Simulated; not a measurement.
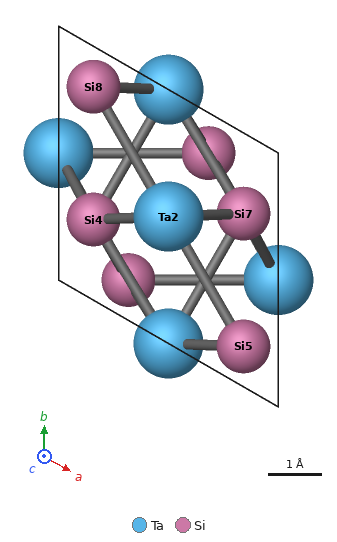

The structure as given in the input (ball-and-stick view of the cell of the calculation, along the c axis; atoms are numbered from 1 in the order of the input).

## Band-structure calculation of TaSi2

The run: band-structure calculation of TaSi2 (P6₂22, 9 atoms in the cell). Method and program: DFT PBE, scalar-relativistic, plane waves, PAW, no spin polarisation.

The structure comes from a database or a generator, so it may or may not be a known phase. Figures and captions count atoms from 1; the log counts them from 0 in places.

## Log
```
scf.n_extra_bands = 22 over 32 filled bands (N_el = 63.0): the run solves 54 bands
Engine: dft, x86_64-unknown-linux-gnu
Pseudopotentials: kind: paw
Pseudopotential: Ta, paw, valence charge 13, recommended cutoff 420 eV (normal), Ta.paw
Pseudopotential: Si, paw, valence charge 4, recommended cutoff 420 eV (normal), Si.paw
Functional definition: PBE
  parameter kappa = 0.804
  parameter beta = 0.06672455060314922
  exchange = pbe_x(kappa = kappa, mu = beta*pi^2/3)
  correlation = pbe_c(beta = beta)
Crystal: 9 atoms, lattice volume = 131.952 Å³
Basis set: ecut = 420 eV, 2543 PW (Γ), exchange–correlation on 72×72×90 points (8 copies of the dense FFT grid, shifted against one another)
Bands: 54, of which v1, the nominal top of the filled ones, is band 32 counted from 1 (31 counted from 0)
Symmetry: 12 space group operations
Space group: P6222 (ITA 180), of the structure as read, at distance tolerance 5.1e-5 Å
k-points: 76 of 864 (time reversal used)
Non-local potential: Ta, projectors of the file, l = 0: 3, l = 1: 2, l = 2: 2, l = 3: 1
Non-local potential: Si, projectors of the file, l = 0: 2, l = 1: 2, l = 2: 2
PAW form: soft (Blöchl's): semilocal exchange-correlation on the pseudo side does not see the compensation charge
PAW one-centre angular grid: Ta, 590 points (default); XC on 64 Gauss nodes
PAW one-centre angular grid: Si, 110 points (default); XC on 64 Gauss nodes
Initial density: superposition of atomic densities (neutral atoms: chi_scale 0, normalization atom), corrected by the library's trained network
Initial wavefunctions: pseudopotential atomic-orbital guess
Functional: x = pbe(κ = 0.804, μ = 0.2195149727645171), c = pbe(β = 0.06672455060314922)
SCF iter   1: F=—  HF=-33615.925372 eV  |F-HF|=—  |Δ(HF+E_count)|=         —  Δρ=3.92e-3  dr2=1.22e-2  ethr=1.77e-3  ⟨swp⟩=5.3  Hψ=18205  notcnv=0  defer=377
preconditioner: auto → Kerker (q_TF=auto, 2.412 Å⁻¹)  [metal: Δε(μ)=0.022 eV  Ē_g=9.469 eV  σ=0.100 eV  W_gap=0.12  n_scr=22 (ndim 8)  ℏωp=20.2 eV  f_vac=0.000  D(μ)=3.48/eV (n_scr^D=22)]
SCF iter   2: F=—  HF=-33615.926817 eV  |F-HF|=—  |Δ(HF+E_count)|=   1.44e-3  Δρ=2.29e-3  dr2=4.19e-3  ethr=1.93e-5  ⟨swp⟩=1.3  Hψ=4813  notcnv=0  defer=439
SCF iter   3: F=—  HF=-33615.927434 eV  |F-HF|=—  |Δ(HF+E_count)|=   6.18e-4  Δρ=2.06e-4  dr2=5.95e-5  ethr=6.64e-6  ⟨swp⟩=2.4  Hψ=4098  notcnv=0  defer=439
SCF iter   4: F=—  HF=-33615.927407 eV  |F-HF|=—  |Δ(HF+E_count)|=   2.67e-5  Δρ=7.00e-5  dr2=6.61e-6  ethr=9.44e-8  ⟨swp⟩=2.4  Hψ=4522  notcnv=0  defer=439
SCF iter   5: F=—  HF=-33615.927407 eV  |F-HF|=—  |Δ(HF+E_count)|=   4.32e-7  Δρ=9.23e-6  dr2=1.09e-7  ethr=1.05e-8  ⟨swp⟩=2.2  Hψ=4250  notcnv=0  defer=439
SCF iter   6: F=-33615.927407 eV  HF=-33615.927407 eV  |F-HF|=2.18e-10  |Δ(HF+E_count)|=   2.74e-9  Δρ=1.42e-6  dr2=2.14e-9  ethr=1.59e-10  ⟨swp⟩=14.0  Hψ=27492  notcnv=0
SCF 1 converged in 6 iterations: F = -33615.927407 eV  dr2 = 2.14e-9
  greatest PAW one-centre occupation: 1.000 electrons in one spin orbital (limit 2), on the Ta atom at site 2 (counted from 0), in its partial waves of l = 0
NSCF: frozen V_eff on 129 k-points
NSCF: frozen V_eff on 135 k-points
SCF converged after 6 iterations
Free energy (F): -33615.927407 eV
Harris-Foulkes:  -33615.927407 eV  (|F-HF|=2.18e-10)
Internal energy: -33615.909885 eV  (E = F + TS)
E sigma→0 (E₀):  -33615.918646 eV
Entropy (-TS):   -0.017522 eV (-1.947 meV/atom)
Fermi energy:    14.982876 eV
--- Per-component energies (eV) ---
  E_band       = -269.276828
  E_kinetic    = 1359.056052
  E_local      = -2359.543084  (includes V_loc(G=0)·N_el)
  E_nonlocal   = 195.546125
  E_hartree    = 899.414798
  E_xc         = -997.183508
  E_vxc        = -907.185137  (∫ρ·V_xc dr)
  E_paw        = -28267.279114  (= ΣΔE_a)
  E_vpaw       = -355.980152  (= ΣTr[D̂ρ^β])
  E_aug_tail   = 0.000511  (compensation charges beyond the density's cutoff)
  E_ewald      = -4445.921666
  E_smearing   = -0.017522  (= −TS)
  E_closure    = 0.000000  (closes the sum)
  Σ components = -33615.927407   (vs F -33615.927407, Δ=0.00e0)
--- Forces (eV/Å), atoms counted from 1 ---
  atom   1  Ta     0.00000000     0.00000000     0.00000000
  atom   2  Ta     0.00000000     0.00000000    -0.00000000
  atom   3  Ta     0.00000000     0.00000000     0.00000000
  atom   4  Si     0.00000000     0.00039483     0.00000000
  atom   5  Si    -0.00034193     0.00019741    -0.00000000
  atom   6  Si    -0.00034193    -0.00019741     0.00000000
  atom   7  Si    -0.00000000    -0.00039483     0.00000000
  atom   8  Si     0.00034193    -0.00019741    -0.00000000
  atom   9  Si     0.00034193     0.00019741     0.00000000
  max |Σ_I F_I| component: 1.30e-16 eV/Å
--- Stress (GPa, compression-positive) ---
        0.002111       0.000000      -0.000000
        0.000000       0.002111       0.000000
        0.000000       0.000000      -0.006504
  P = ⅓ Tr σ = -0.0008 GPa (-0.008 kbar)
--- Band table (eV; the first three rows and the last of 76) ---
  k-point 0: bands = ["-52.7146", "-52.7003", "-52.7003", "-19.3898", "-19.3876", "-19.3876", "-19.3232", "-19.3232", "-19.2333", "-19.2289", "-19.2262", "-19.2262", "1.6884", "4.9758", "4.9758", "8.5013", "9.0107", "9.0107", "9.1994", "9.1994", "10.1776", "11.1662", "11.1662", "11.5275", "12.4409", "12.4409", "12.5011", "12.5011", "12.5363", "12.8122", "12.8122", "13.4848", "15.7110", "17.9152", "17.9152", "18.3151", "18.4583", "18.4860", "18.8062", "18.8062", "18.9199", "18.9199", "19.2845", "19.6047", "19.6047", "19.9803", "19.9803", "20.3971", "20.7043", "20.7043", "21.0169", "22.7925", "22.9480", "22.9480"]
  k-point 1: bands = ["-52.7140", "-52.7034", "-52.6978", "-19.4123", "-19.3853", "-19.3562", "-19.3259", "-19.3253", "-19.2400", "-19.2397", "-19.2307", "-19.2106", "1.7961", "4.1061", "5.8434", "8.5926", "8.7417", "9.1024", "9.3286", "9.5584", "10.1441", "10.3058", "10.9205", "11.2317", "12.2866", "12.5277", "12.6459", "12.7488", "12.7956", "12.8942", "13.3372", "13.4327", "16.0757", "17.3160", "17.8658", "18.2550", "18.4827", "18.4857", "18.7178", "18.8714", "18.9355", "19.0971", "19.1808", "19.2081", "19.9725", "20.0268", "20.0791", "20.1017", "20.4424", "21.4582", "21.6861", "22.1143", "22.9075", "23.1314"]
  k-point 2: bands = ["-52.7123", "-52.7067", "-52.6961", "-19.4280", "-19.3726", "-19.3366", "-19.3289", "-19.3216", "-19.2591", "-19.2446", "-19.2356", "-19.1991", "2.1139", "3.3036", "6.6246", "8.5646", "8.8537", "9.2125", "9.2242", "9.6361", "10.0463", "10.2944", "10.3394", "10.6298", "12.2493", "12.4621", "12.5960", "12.7626", "12.8734", "13.0324", "13.3215", "14.7578", "16.6109", "17.4759", "17.4962", "17.8990", "18.3852", "18.4113", "18.6160", "18.8594", "18.8910", "19.0576", "19.2206", "19.4023", "19.5221", "19.6893", "20.2251", "20.2347", "20.3590", "21.3663", "21.7733", "22.3841", "22.6808", "23.1778"]
  k-point 75: bands = ["-52.7097", "-52.7027", "-52.7027", "-19.4282", "-19.4039", "-19.4039", "-19.3032", "-19.3032", "-19.2541", "-19.2240", "-19.2240", "-19.2059", "4.5689", "4.5689", "5.1423", "6.0024", "6.0024", "7.1018", "9.7787", "10.2012", "10.2012", "10.4508", "12.2088", "12.2088", "12.4264", "12.4264", "12.4572", "12.6272", "14.2354", "14.2354", "14.8293", "14.8293", "15.9049", "16.5309", "16.5309", "17.2387", "17.7729", "17.7729", "18.3675", "18.4482", "18.4482", "18.4929", "19.0295", "19.5608", "19.5608", "20.5284", "20.5284", "20.9895", "21.3930", "21.6093", "21.6093", "21.7451", "22.6329", "22.6329"]
--- Löwdin populations: 9 sites ---
  site symbol       q [e]
     0     Ta     12.8452
     1     Ta     12.8452
     2     Ta     12.8452
     3     Si      3.9739
     4     Si      3.9739
     5     Si      3.9739
     6     Si      3.9739
     7     Si      3.9739
     8     Si      3.9739
  spilling = 0.009855 (of n_electrons = 63.000000)
--- Bader charges: 9 sites ---
  site symbol  charge [e]  shift [e]
     0     Ta      0.8699     0.0023
     1     Ta      0.8699     0.0023
     2     Ta      0.8699     0.0023
     3     Si     -0.4349     0.0012
     4     Si     -0.4349     0.0012
     5     Si     -0.4349     0.0012
     6     Si     -0.4349     0.0012
     7     Si     -0.4349     0.0012
     8     Si     -0.4349     0.0012
  estimated error of the sums over rays = 9.0e-4 e
```

## File populations.tsv
```
# site	symbol	l	j	q
# orbitals = lowdin
# n_electrons = 63.000000
# spilling = 0.009855
0	Ta	0_5S	-	1.939608
0	Ta	0_6S	-	0.525525
0	Ta	1_5P	-	5.984403
0	Ta	2_5D	-	4.395686
1	Ta	0_5S	-	1.939608
1	Ta	0_6S	-	0.525525
1	Ta	1_5P	-	5.984403
1	Ta	2_5D	-	4.395686
2	Ta	0_5S	-	1.939608
2	Ta	0_6S	-	0.525525
2	Ta	1_5P	-	5.984403
2	Ta	2_5D	-	4.395686
3	Si	0_3S	-	1.221327
3	Si	1_3P	-	2.752585
4	Si	0_3S	-	1.221327
4	Si	1_3P	-	2.752585
5	Si	0_3S	-	1.221327
5	Si	1_3P	-	2.752585
6	Si	0_3S	-	1.221327
6	Si	1_3P	-	2.752585
7	Si	0_3S	-	1.221327
7	Si	1_3P	-	2.752585
8	Si	0_3S	-	1.221327
8	Si	1_3P	-	2.752585
```

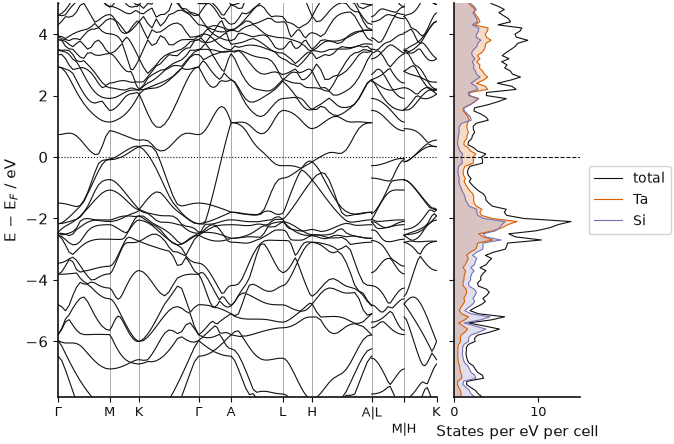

Band structure along Γ–M–K–Γ–A–L–H–A|L–M|H–K and density of states (projected on Löwdin-orthogonalised atomic shells), with energies from the Fermi level. Bands cross the Fermi level: a metal at this level of theory.

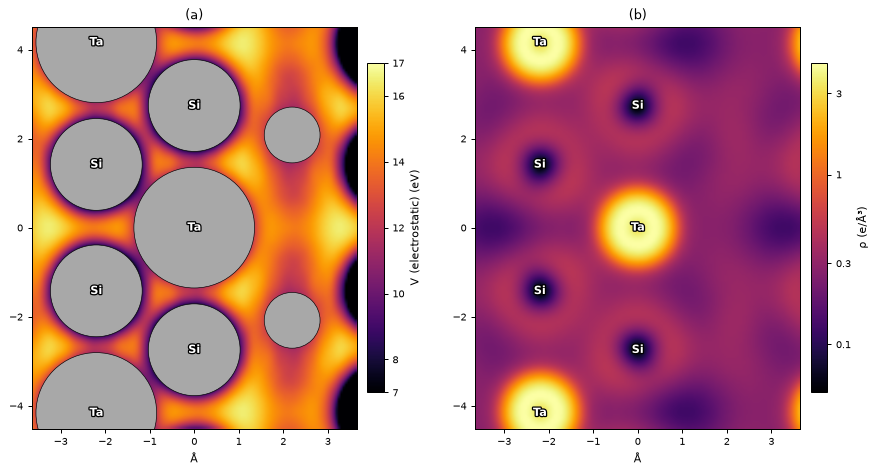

(a) electrostatic potential (local pseudopotential plus Hartree) felt by an electron; (b) valence charge density (pseudo) on the (110) plane of the conventional cell. Grey discs, where drawn, cover atomic cores. Atoms in the plane: Ta and Si. Si–Si (2.57 Å): ρ at the midpoint is about 0.37 e/Å³, a local maximum along the line. Ta–Si (2.62 Å): ρ at the midpoint is about 0.39 e/Å³. Ta–Si (2.74 Å): the density is about 0.33 e/Å³ at the midpoint. Away from the nuclei the density in this plane falls to 0.13 e/Å³ at its lowest. Outside the cores the potential energy rises away from the atoms and is highest about 1.8 Å from the nearest atoms; outside the discs it spans about 9 eV, and its zero is arbitrary. The plotted fields are those of the smooth pseudo-waves, so they aren't physical inside the PAW spheres.

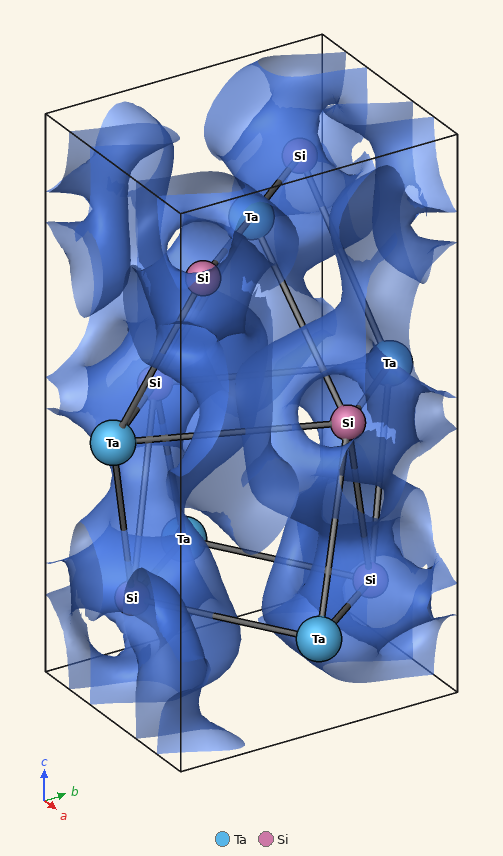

Isosurface of the electron localisation function at 0.6 (blue), seen slightly off an axis. Core shells and regions of very low density are left out. Sticks mark near contacts. The outline is the cell set on symmetry axes. The ELF exceeds this value in channels that run through the cell in one direction, counted in one cell of 9 atoms. Along the contacts the grid gives the following. Si–Si (2.57 Å): the ELF peaks at about 0.75 between the atoms, which marks a shared electron pair. Ta–Si (2.62 Å): the ELF is about 0.40 at the midpoint.

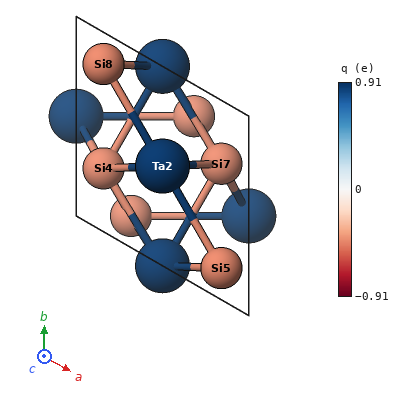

Bader charges, as the colour of each atom (ball-and-stick view of the cell of the calculation, along the c axis; atoms are numbered from 1 in the order of the input). By element: Ta +0.87 and Si −0.43 e.

The run was set up as follows.

## Input file
```yaml
crystal:
  lattice:
    - [4.8057071681, 0.0, 0.0]
    - [-2.402853584, 4.1618644907, 0.0]
    - [0.0, 0.0, 6.5973473109]
  atoms:
    - { symbol: Ta, position: [0.5, 0.0, 0.5] }
    - { symbol: Ta, position: [0.5, 0.5, 0.8333333333] }
    - { symbol: Ta, position: [0.0, 0.5, 0.1666666667] }
    - { symbol: Si, position: [0.1589210529, 0.3178421058, 0.5] }
    - { symbol: Si, position: [0.8410789471, 0.1589210529, 0.8333333333] }
    - { symbol: Si, position: [0.6821578942, 0.8410789471, 0.1666666667] }
    - { symbol: Si, position: [0.8410789471, 0.6821578942, 0.5] }
    - { symbol: Si, position: [0.1589210529, 0.8410789471, 0.8333333333] }
    - { symbol: Si, position: [0.3178421058, 0.1589210529, 0.1666666667] }
basis:
  ecutwfc: 420
kpoints:
  mp_grid: { grid: [12, 12, 6] }
  band_path:
    path:
      - [[0.0, 0.0, 0.0], [0.5, 0.0, 0.0], [0.33333333, 0.33333333, 0.0], [0.0, 0.0, 0.0], [0.0, 0.0, 0.5], [0.5, 0.0, 0.5], [0.33333333, 0.33333333, 0.5], [0.0, 0.0, 0.5]]
      - [[0.5, 0.0, 0.5], [0.5, 0.0, 0.0]]
      - [[0.33333333, 0.33333333, 0.5], [0.33333333, 0.33333333, 0.0]]
    npoints: 14
hamiltonian:
  xc: pbe
scf:
  occupations: { method: gaussian, width: 0.1 }
  n_extra_bands: 22
output:
  forces: true
  stress: true
  eigenvalues: true
  populations: true
  dos: { projected: true, de: 0.02, nscf_kmesh: { grid: [15, 15, 8] } }
  bader: true
  write_density: true
  write_potential: true
  elf: true
  volumetric_format: npy
```

Run as:
```bash
dft run input.yaml --threads 1 --pin off --max-ram 2560MiB --backend cpu --events-out ev --progress --plain --runs-dir out
```

## Key numbers

| quantity | value |
| --- | --- |
| outcome | converged |
| space group (tolerance 0.01 Å) | P6₂22 (180) |
| electrons treated | 63 |
| free energy | −33615.9274 eV |
| Fermi energy | 14.983 eV |
| gap on the k-point mesh | none (metallic) |
| pressure | 0.00 GPa |
| largest force (length of the vector) | under 0.001 eV/Å |
| hardware | 1 thread of Intel Xeon (Granite Rapids), 32 GiB of memory available, shared host |
| wall time | 2.6 min |
| peak memory | 0.88 GiB |

## Notes

Spin–orbit coupling is left out, which matters for Ta.
